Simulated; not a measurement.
## Sn$_{16}$CO$_{16}$ (charge +3): geometry relaxation (part 1 of 2)

- system: Sn$_{16}$CO$_{16}$ (defect cell, 33 atoms in the cell, total charge +3)
- method: DFT PBE, scalar-relativistic, plane waves, PAW

The structure derives from a Materials Project entry. The run did not end well. It belongs to a series of runs on one base structure; here: C interstitial, charge +3, atoms relaxed at the host's cell.

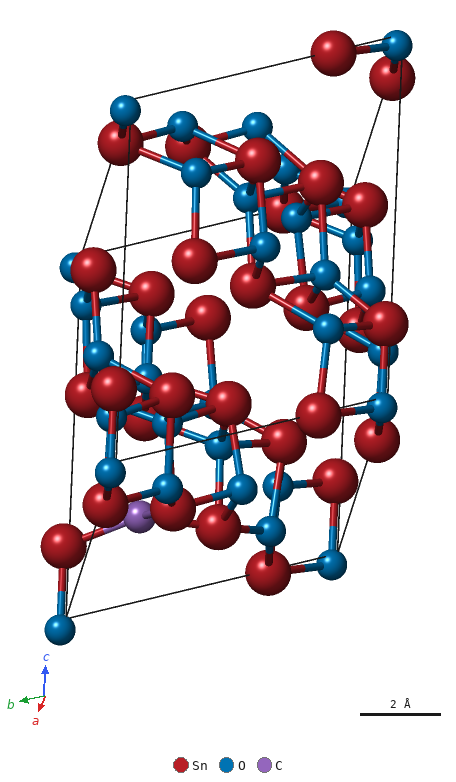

**Figure 1.** The structure as given in the input (ball-and-stick view of the cell of the calculation, seen at an oblique angle). An atom can appear more than once, as a periodic image.

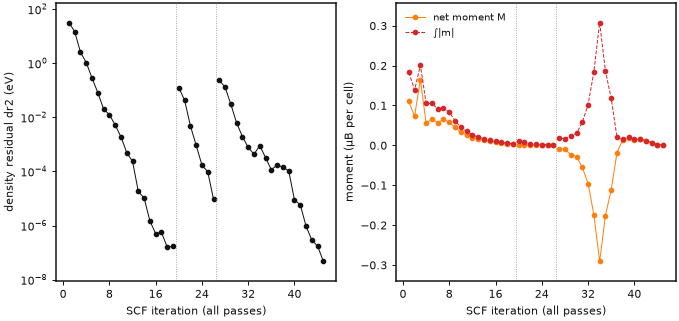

**Figure 2.** Convergence of the self-consistent field: density residual dr2 and magnetic moment against the SCF iteration. Dotted lines part the SCF passes that the log prints in full. The net moment goes from 0.1 to 0.0 μB per cell, and ∫|m| falls to zero.

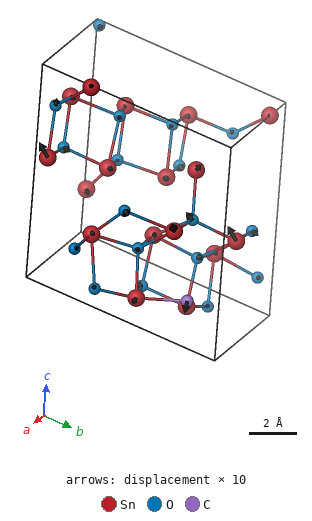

**Figure 3.** The starting structure with the displacements as black arrows, magnified 10 times (ball-and-stick view of the cell of the calculation, seen slightly off an axis). The run was cut off at its time limit before it had confirmed the relaxation, so the last structure need not be the relaxed one. The atom that moves furthest is Sn10 (0.078 Å). Largest moves by element: Sn 0.078 Å, C 0.057 Å, O 0.050 Å. The lattice vectors keep their values. Among the contacts that change: Sn10–O17 2.290 → 2.247 Å, Sn10–O32 2.247 → 2.220 Å, Sn10–O24 2.278 → 2.251 Å, Sn3–O32 2.323 → 2.300 Å. Among the angles that change: Sn10–O17–Sn15 112.7° → 115.9°, Sn10–O30–Sn13 115.0° → 118.0°, O30–Sn10–O32 120.1° → 122.8°. Over 1 geometry step the energy falls by 1.3 meV per atom. The largest force component goes from 0.46 to 0.2 eV/Å. (Atoms are counted from 1 in the order of the input.)

The input and output of the run follow.

Input file
```yaml
crystal:
  lattice:
    - [7.7365256291, 0.0, -5.0662402114]
    - [-7.7365256291, 0.0, -5.0662402114]
    - [0.0, 7.7365256291, 5.0662402114]
  atoms:
    - { symbol: Sn, position: [0.2554926412, 0.7605082205, 0.2510150392] }
    - { symbol: Sn, position: [0.0304173746, 0.5136903331, 0.7572124391] }
    - { symbol: Sn, position: [0.5095985531, 0.5075209599, 0.2923095446], spin: 0.091 }
    - { symbol: Sn, position: [0.0193690824, 0.0161730315, 0.2116421197], spin: 0.091 }
    - { symbol: Sn, position: [0.7691535187, 0.7691081281, 0.7557799324] }
    - { symbol: Sn, position: [0.2422845488, 0.2421881618, 0.739156959] }
    - { symbol: Sn, position: [0.7606065717, 0.2554359489, 0.2509984323] }
    - { symbol: Sn, position: [0.513821094, 0.0303819321, 0.7572221252] }
    - { symbol: Sn, position: [0.9910367295, 0.2560781906, -0.0102307845] }
    - { symbol: Sn, position: [0.7404271037, 0.9954797456, 0.5045911927], spin: 0.091 }
    - { symbol: Sn, position: [0.2561058653, 0.9908985165, -0.0102626696] }
    - { symbol: Sn, position: [0.70445356, 0.4953850341, 0.0341446892], spin: 0.091 }
    - { symbol: Sn, position: [0.479728474, 0.2385181991, 0.4960441575] }
    - { symbol: Sn, position: [0.9939939832, 0.7397554268, 0.5046680565], spin: 0.091 }
    - { symbol: Sn, position: [0.4922198201, 0.7010361315, 0.0308238702], spin: 0.091 }
    - { symbol: Sn, position: [0.2386287535, 0.4796715136, 0.4960916907] }
    - { symbol: O, position: [0.4892297276, 0.7361639028, 0.2705254516], spin: 0.091 }
    - { symbol: O, position: [0.2852951811, 0.5023218627, 0.7622932676] }
    - { symbol: O, position: [0.7416399159, 0.4948095823, 0.2752705536], spin: 0.091 }
    - { symbol: O, position: [0.2336565852, 0.9857588491, 0.2225226605] }
    - { symbol: O, position: [0.0156795797, 0.7439122724, 0.7574145211] }
    - { symbol: O, position: [0.5024352372, 0.2852172777, 0.7622588324] }
    - { symbol: O, position: [-0.0141689036, 0.2335852677, 0.2225396462] }
    - { symbol: O, position: [0.7440431477, 1.0156863439, 0.7573933492] }
    - { symbol: O, position: [0.450750127, 0.4535627146, 0.0208308034], spin: 0.091 }
    - { symbol: O, position: [0.216401778, 0.2163257352, 0.4684288827] }
    - { symbol: O, position: [0.75713037, 0.2920747092, 0.0091206563] }
    - { symbol: O, position: [0.2921099954, 0.7570176883, 0.0090897282] }
    - { symbol: O, position: [0.0037886746, 0.4791715991, 0.5005543221] }
    - { symbol: O, position: [0.4792339747, 1.0037419741, 0.5005531092] }
    - { symbol: O, position: [0.0172075478, 0.0171514797, -0.0199767483] }
    - { symbol: O, position: [0.7703638631, 0.771111409, 0.522706637], spin: 0.091 }
    - { symbol: C, position: [0.7781144117, 0.7776036611, 0.1455793794], spin: 0.091 }
  host:
    lattice:
      - [3.8682628146, 0.0, 0.0]
      - [0.0, 3.8682628146, 0.0]
      - [0.0, 0.0, 5.0662402114]
    atoms:
      - { symbol: Sn, position: [0.0, 0.5, 0.2287756835] }
      - { symbol: Sn, position: [0.5, 0.0, 0.7712243165] }
      - { symbol: O, position: [0.5, 0.5, 0.0] }
      - { symbol: O, position: [0.0, 0.0, 0.0] }
total_charge: 3
basis:
  ecutwfc: 420
  xc_grid: 2
kpoints:
  mp_grid: { grid: [3, 3, 3], shift: [0.0, 0.0, 0.0] }
hamiltonian:
  xc: pbe
scf:
  occupations: { method: gaussian, width: 0.02 }
output:
  forces: true
  stress: false
  eigenvalues: true
  populations: true
  charged_corrections:
    defect_position: [0.77083333, 0.77083333, 0.25]
    epsilon: [[22.126, 0.0, 0.0], [0.0, 22.126, 0.0], [0.0, 0.0, 11.7743]]
magnetization:
  spin_polarized: true
relax:
  adjacent_minimum: "off"
  f_tol: 0.025
  max_steps: 45
```

Run as:
```bash
dft run input.yaml --threads 4 --pin off --max-ram 10240MiB --backend cpu --events-out ev --progress --plain --runs-dir out
```

The program's output
```
Engine: dft, x86_64-unknown-linux-gnu
Pseudopotentials: kind: paw
Pseudopotential: Sn, paw, valence charge 14, recommended cutoff 420 eV (normal), Sn.paw
Pseudopotential: O, paw, valence charge 6, recommended cutoff 420 eV (normal), O.paw
Pseudopotential: C, paw, valence charge 4, recommended cutoff 420 eV (normal), C.paw
Functional definition: PBE
  parameter kappa = 0.804
  parameter beta = 0.06672455060314922
  exchange = pbe_x(kappa = kappa, mu = beta*pi^2/3)
  correlation = pbe_c(beta = beta)
Crystal: 33 atoms, lattice volume = 606.468 Å³
Basis set: ecut = 420 eV, 11877 PW (Γ), exchange–correlation on 128×128×128 points (8 copies of the dense FFT grid, shifted against one another)
Bands: 195, of which v1, the nominal top of the filled ones, is band 161 counted from 1 (160 counted from 0)
Symmetry: 1 space group operations
Space group: P1 (ITA 1), of the structure as read, at distance tolerance 8.5e-5 Å
Magnetic group: BNS 1.1 (UNI 1), of the structure as read, at distance tolerance 8.5e-5 Å
k-points: 14 of 27 (time reversal used)
Non-local potential: Sn, projectors of the file, l = 0: 2, l = 1: 2, l = 2: 2, l = 3: 2
Non-local potential: O, projectors of the file, l = 0: 2, l = 1: 2, l = 2: 1
Non-local potential: C, projectors of the file, l = 0: 2, l = 1: 2, l = 2: 1
PAW form: soft (Blöchl's): semilocal exchange-correlation on the pseudo side does not see the compensation charge
PAW one-centre angular grid: Sn, 590 points (default); XC on 64 Gauss nodes
PAW one-centre angular grid: O, 110 points (default); XC on 64 Gauss nodes
PAW one-centre angular grid: C, 110 points (default); XC on 64 Gauss nodes
Initial density: superposition of atomic densities (chi_scale 0.1, normalization cell, long waves kept (reshape's long-wave potential 0.20 eV rms))
Starting moments: Σ|m| = 1.001 μB on 11 of 33 sites
Initial wavefunctions: pseudopotential atomic-orbital guess
Functional: x = pbe(κ = 0.804, μ = 0.2195149727645171), c = pbe(β = 0.06672455060314922)
SCF iter   1: F=—  HF=-105749.088308 eV  |F-HF|=—  |Δ(HF+E_count)|=         —  Δρ=3.32e-2 (↑3.07e-2 ↓3.32e-2)  dr2=3.20e1  dr2_m=5.39e-2  M=0.110 μB ∫|m|=0.183 μB  β_m=0.30  ethr=3.10e-3  ⟨swp⟩=6.0  Hψ=20528  notcnv=0  defer=18
preconditioner: auto → Kerker (q_TF=auto, 2.454 Å⁻¹)  [metal: Δε(μ)=0.002 eV  Ē_g=18.674 eV  σ=0.020 eV  W_gap=0.04  n_scr=158 (ndim 8)  ℏωp=27.0 eV  f_vac=0.004  D(μ)=10.98/eV (n_scr^D=54)]
spin=Collinear: Kerker preconditioning applied to the charge; magnetization (m = ρ↑ − ρ↓) channel mixes plain (no charge-response kernel on spin).
SCF iter   2: F=—  HF=-105744.169767 eV  |F-HF|=—  |Δ(HF+E_count)|=    4.92e0  Δρ=2.24e-2 (↑2.07e-2 ↓2.24e-2)  dr2=1.47e1  dr2_m=2.82e-2  M=0.073 μB ∫|m|=0.139 μB  β_m=0.30  ethr=3.10e-3  ⟨swp⟩=2.0  Hψ=8246  notcnv=0  defer=826
SCF iter   3: F=—  HF=-105740.259021 eV  |F-HF|=—  |Δ(HF+E_count)|=    3.91e0  Δρ=9.30e-3 (↑8.82e-3 ↓9.30e-3)  dr2=2.55e0  dr2_m=1.43e-2  M=0.165 μB ∫|m|=0.201 μB  β_m=0.30  ethr=3.10e-3  ⟨swp⟩=3.5  Hψ=11528  notcnv=0  defer=826
SCF iter   4: F=—  HF=-105739.780553 eV  |F-HF|=—  |Δ(HF+E_count)|=   4.78e-1  Δρ=4.55e-3 (↑4.22e-3 ↓4.55e-3)  dr2=1.05e0  dr2_m=8.15e-3  M=0.055 μB ∫|m|=0.105 μB  β_m=0.30  ethr=7.93e-4  ⟨swp⟩=2.3  Hψ=8277  notcnv=0  defer=812
SCF iter   5: F=—  HF=-105739.664566 eV  |F-HF|=—  |Δ(HF+E_count)|=   1.16e-1  Δρ=3.32e-3 (↑3.32e-3 ↓3.03e-3)  dr2=2.81e-1  dr2_m=4.25e-3  M=0.066 μB ∫|m|=0.105 μB  β_m=0.30  ethr=3.26e-4  ⟨swp⟩=2.1  Hψ=6612  notcnv=0  defer=812
SCF iter   6: F=—  HF=-105739.697839 eV  |F-HF|=—  |Δ(HF+E_count)|=   3.33e-2  Δρ=1.64e-3 (↑1.49e-3 ↓1.64e-3)  dr2=8.13e-2  dr2_m=2.33e-3  M=0.057 μB ∫|m|=0.091 μB  β_m=0.30  ethr=8.75e-5  ⟨swp⟩=2.4  Hψ=9039  notcnv=0  defer=813
SCF iter   7: F=—  HF=-105739.706950 eV  |F-HF|=—  |Δ(HF+E_count)|=   9.11e-3  Δρ=9.41e-4 (↑9.01e-4 ↓9.41e-4)  dr2=2.02e-2  dr2_m=1.24e-3  M=0.065 μB ∫|m|=0.093 μB  β_m=0.30  ethr=2.53e-5  ⟨swp⟩=2.2  Hψ=6612  notcnv=0  defer=813
Mixer restart at iter 7: flushing history
spin-set hold released at iteration 7 (site moments contracting): the magnetisation degrees of freedom join the quasi-Newton model from the next iteration; the mixer history was flushed
SCF iter   8: F=—  HF=-105739.708531 eV  |F-HF|=—  |Δ(HF+E_count)|=   1.58e-3  Δρ=6.86e-4 (↑6.82e-4 ↓6.86e-4)  dr2=1.25e-2  dr2_m=7.04e-4  M=0.058 μB ∫|m|=0.083 μB  β_m=0.61  ethr=6.29e-6  ⟨swp⟩=2.2  Hψ=5436  notcnv=0  defer=803
SCF iter   9: F=—  HF=-105739.714433 eV  |F-HF|=—  |Δ(HF+E_count)|=   5.90e-3  Δρ=3.11e-4 (↑3.11e-4 ↓2.93e-4)  dr2=5.19e-3  dr2_m=5.51e-5  M=0.045 μB ∫|m|=0.062 μB  β_m=0.71  ethr=3.90e-6  ⟨swp⟩=2.0  Hψ=6941  notcnv=0  defer=803
SCF iter  10: F=—  HF=-105739.716364 eV  |F-HF|=—  |Δ(HF+E_count)|=   1.93e-3  Δρ=1.33e-4 (↑1.28e-4 ↓1.33e-4)  dr2=1.89e-3  dr2_m=7.81e-6  M=0.033 μB ∫|m|=0.045 μB  β_m=0.81  ethr=1.62e-6  ⟨swp⟩=2.0  Hψ=6611  notcnv=0  defer=803
SCF iter  11: F=—  HF=-105739.716677 eV  |F-HF|=—  |Δ(HF+E_count)|=   3.13e-4  Δρ=9.01e-5 (↑8.23e-5 ↓9.01e-5)  dr2=4.94e-4  dr2_m=4.76e-6  M=0.026 μB ∫|m|=0.035 μB  β_m=0.91  ethr=5.88e-7  ⟨swp⟩=2.0  Hψ=6520  notcnv=0  defer=803
SCF iter  12: F=—  HF=-105739.716689 eV  |F-HF|=—  |Δ(HF+E_count)|=   1.25e-5  Δρ=9.30e-5 (↑9.30e-5 ↓8.87e-5)  dr2=2.35e-4  dr2_m=1.65e-6  M=0.019 μB ∫|m|=0.026 μB  β_m=0.77  ethr=1.54e-7  ⟨swp⟩=2.0  Hψ=6956  notcnv=0  defer=803
SCF iter  13: F=—  HF=-105739.716656 eV  |F-HF|=—  |Δ(HF+E_count)|=   3.38e-5  Δρ=2.63e-5 (↑2.63e-5 ↓2.54e-5)  dr2=1.82e-5  dr2_m=1.13e-6  M=0.016 μB ∫|m|=0.021 μB  β_m=0.89  ethr=7.33e-8  ⟨swp⟩=2.0  Hψ=6544  notcnv=0  defer=803
SCF iter  14: F=—  HF=-105739.716668 eV  |F-HF|=—  |Δ(HF+E_count)|=   1.20e-5  Δρ=2.34e-5 (↑1.90e-5 ↓2.34e-5)  dr2=1.04e-5  dr2_m=6.68e-7  M=0.013 μB ∫|m|=0.017 μB  β_m=0.83  ethr=4.87e-9  ⟨swp⟩=12.3  Hψ=28296  notcnv=0
SCF iter  15: F=—  HF=-105739.716670 eV  |F-HF|=—  |Δ(HF+E_count)|=   2.39e-6  Δρ=1.21e-5 (↑1.21e-5 ↓9.41e-6)  dr2=1.49e-6  dr2_m=4.73e-7  M=0.011 μB ∫|m|=0.014 μB  β_m=0.91  ethr=3.24e-9  ⟨swp⟩=4.6  Hψ=14988  notcnv=0
SCF iter  16: F=—  HF=-105739.716672 eV  |F-HF|=—  |Δ(HF+E_count)|=   1.89e-6  Δρ=8.02e-6 (↑7.81e-6 ↓8.02e-6)  dr2=5.00e-7  dr2_m=2.37e-7  M=0.008 μB ∫|m|=0.010 μB  β_m=0.94  ethr=4.63e-10  ⟨swp⟩=4.5  Hψ=14658  notcnv=0
SCF iter  17: F=—  HF=-105739.716673 eV  |F-HF|=—  |Δ(HF+E_count)|=   6.02e-7  Δρ=7.80e-6 (↑6.77e-6 ↓7.80e-6)  dr2=5.63e-7  dr2_m=1.51e-7  M=0.006 μB ∫|m|=0.008 μB  β_m=0.91  ethr=1.56e-10  ⟨swp⟩=3.7  Hψ=13436  notcnv=0
SCF iter  18: F=—  HF=-105739.716673 eV  |F-HF|=—  |Δ(HF+E_count)|=   4.56e-7  Δρ=5.03e-6 (↑5.03e-6 ↓3.31e-6)  dr2=1.59e-7  dr2_m=7.45e-8  M=0.004 μB ∫|m|=0.006 μB  β_m=0.95  ethr=1.56e-10  ⟨swp⟩=3.8  Hψ=13981  notcnv=0
SCF iter  19: F=-105739.716673 eV  HF=-105739.716673 eV  |F-HF|=9.67e-8  |Δ(HF+E_count)|=   2.91e-7  Δρ=3.86e-6 (↑2.07e-6 ↓3.86e-6)  dr2=1.72e-7  dr2_m=3.57e-8  M=0.003 μB ∫|m|=0.004 μB  ethr=4.95e-11  ⟨swp⟩=3.2  Hψ=12164  notcnv=0
WARN: the starting moments were not kept: the SCF closed with an absolute magnetisation of 4.0e-3 μB, where they sum to 1.001 μB in size (11 sites). That is at most 0.1 of that sum. Measured as dr2_m measures the in/out step, that magnetisation stands 1.3e-6 eV from none, at or under the dr2_threshold of 1.6e-5 eV: it is no larger than a step whose dr2_m would equal this threshold. The system may hold no moment; this SCF shows only that its start led to no more than that. To try another start: raise the starting moments (crystal.atoms[].spin, magnetization.per_species, magnetization.initial_magnetization, or on a non-collinear deck that types none of these the spinor_matrix: blocks that start its atoms; where the total moment is fixed, keep their sum and leave initial_magnetization as it is; typed ones take the place of any that the run laid by itself, positive ones on a crystal's lanthanoids without a Hubbard term where scf.initial_density.shell_occupations: [] is typed) or, if the notice of its spin-set hold's release reads "site moments contracting" or "site moments show no strong build", lengthen the hold (scf.mixing.spin_hold: { on: { confirm: 4 } }). Each may lead to a state that holds a moment. A second SCF, from the converged charge density, with the starting moments and any scf.initial_density.shell_occupations laid on it anew, would have followed, and was not run: the deck does not ask for one (magnetization.retry_lost_moments is false, the default). To let it run, set magnetization.retry_lost_moments: true and run the deck again, where that key's refused combinations let it; where memory then withholds it, that run's warning says so.
SCF 1 converged in 19 iterations: F = -105739.716673 eV  dr2 = 1.72e-7
  greatest PAW one-centre occupation: 0.994 electrons in one spin orbital (limit 2), on the Sn atom at site 3 (counted from 0), in its partial waves of l = 2
```

Cost: the PBE relaxation behind this (33 atoms in its input) was stopped at its time limit after 7.5 min of wall time on 4 threads of Intel Xeon Platinum 8375C (Ice Lake), with a peak memory of 4 GiB. The machine was shared with other jobs. The program was a development build.
